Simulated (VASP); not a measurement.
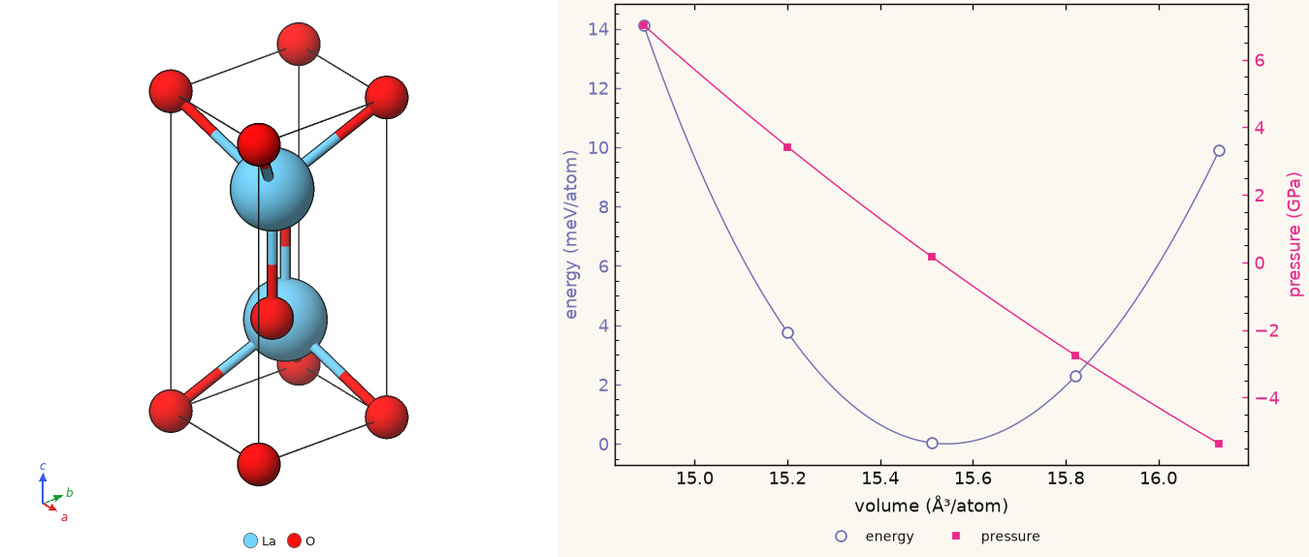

Plotted: energy and pressure against volume for La₂O₃, space group P-3m1 (No. 164). The conventional cell is drawn beside the plot.

Structure:
```
La O
1.0
     3.88209    0.00000    0.00000
    -1.94104    3.36199    0.00000
     0.00000    0.00000    5.94217
La O
2 3
Direct
  0.33333 0.66667 0.24373
  0.66667 0.33333 0.75627
  0.00000 0.00000 0.00000
  0.33333 0.66667 0.64679
  0.66667 0.33333 0.35321
```

Computed with VASP 6.6.1: plane-wave DFT, no spin polarisation; energies at scaled volumes of the given cell, shape and fractions fixed, counted from the fit's minimum, third-order Birch-Murnaghan fit. Level: LDA.

```csv
setting,value
k mesh,8×8×4
occupations,Gaussian
smearing width,0.02 eV
potentials,"VASP PAW LDA potentials, recommended"
wave cutoff,520 eV
```

**What equilibrium volume and bulk modulus follow from the curve?**

A third-order Birch–Murnaghan fit gives V0 = 15.54 Å³/atom, B0 = 153 GPa and B′ = 4.3.

**How does the pressure vary with volume?**

It falls from 7.02 GPa at volume 14.89 Å³/atom to −5.37 GPa at 16.13 Å³/atom, and changes sign near 15.53 Å³/atom.

Caveats: the atomic fractions, and in a volume scan the shape, are frozen while scaling, which makes layered, chain and framework solids too stiff.

Run times: 6 timed runs behind this (LDA equation of state; inputs of 5 atoms) needed 33 s to 3.6 min of wall time each (median 46 s), on 2 MPI ranks of Intel Xeon Platinum 8488C (Sapphire Rapids). Launch command: `mpirun -np 2 vasp_std > vasp.out`. The hosts were shared with other jobs.
